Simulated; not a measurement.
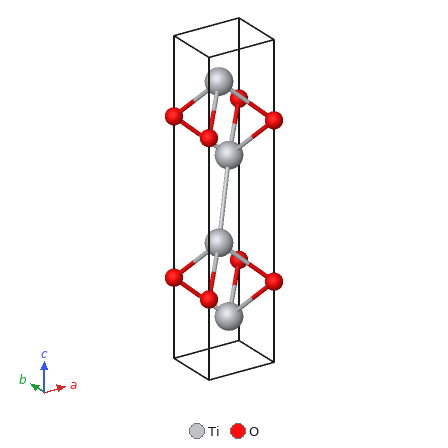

System: Ti₂O, space group P-3m1 (No. 164). The picture shows the cell.

Starting cell:
```
CELL_PARAMETERS angstrom
-1.47572 -2.55602 0.00000
1.47572 -2.55602 0.00000
0.00000 0.00000 9.62801
ATOMIC_POSITIONS crystal
Ti 0.33333 0.33333 0.88444
Ti 0.33333 0.33333 0.38444
Ti 0.66667 0.66667 0.11556
Ti 0.66667 0.66667 0.61556
O 0.00000 0.00000 0.25000
O 0.00000 0.00000 0.75000
```

How it was computed, with an electronic-structure code: rigid opening of a crystal across a plane by lengthening cell vector c along the normal, one cut a cell, unrelaxed, by plane-wave density functional theory with PAW datasets, free energies less that of the undisturbed cell; scalar-relativistic. Level: r2SCAN, no spin polarisation.

- wave cutoff: 500 eV
- k mesh: 18×18×5
- occupations: Gaussian
- smearing width: 0.15 eV
- k shift: (0, 0, 0) (mesh steps)
- start: relaxed
- height of the cut: 0 (fraction of cell vector c)

Describe the result: the separation energy against opening. The opening takes the values −0.30, 0.00, 0.25, 0.50, 1.00, 1.50, 2.00, 3.00, 6.00 Å.

The energy levels off at about 6520 mJ/m², the work of separating the two rigid halves, or 3260 mJ/m² for each new face on average. The energy rises on both sides of the starting structure, which is therefore the lowest of these points. The separation energy is 963.9 mJ/m² at opening −0.30 Å and 6518.8 mJ/m² at 6.00 Å; the lowest computed point is at opening 0.00 Å (0.0 mJ/m²). The greatest sampled traction is 37.2 GPa.

| opening (Å) | separation energy (mJ/m²) |
| --- | --- |
| −0.30 | 963.9 |
| 0.00 | 0.0 |
| 0.25 | 391.8 |
| 0.50 | 1226.2 |
| 1.00 | 3085.9 |
| 1.50 | 4562.4 |
| 2.00 | 5524.1 |
| 3.00 | 6296.4 |
| 6.00 | 6518.8 |

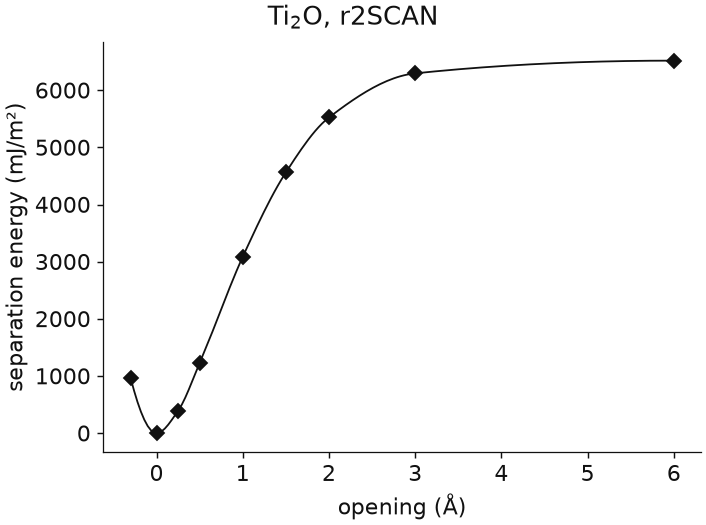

Caveats: no spin polarisation, a magnetic state may lie lower.

Run times: 9 of the runs behind this (r2SCAN single point; inputs of 6 atoms) took 20 to 44 s of wall time each (median 29 s), on 2 threads of virtual AMD Turin (Zen 5). Launch command: `dft run input.yaml --threads 2 --pin off --max-ram 5120MiB --backend cpu --events-out ev --progress --plain --runs-dir out`. The hosts were shared, so the times are rough. The program was a development build.
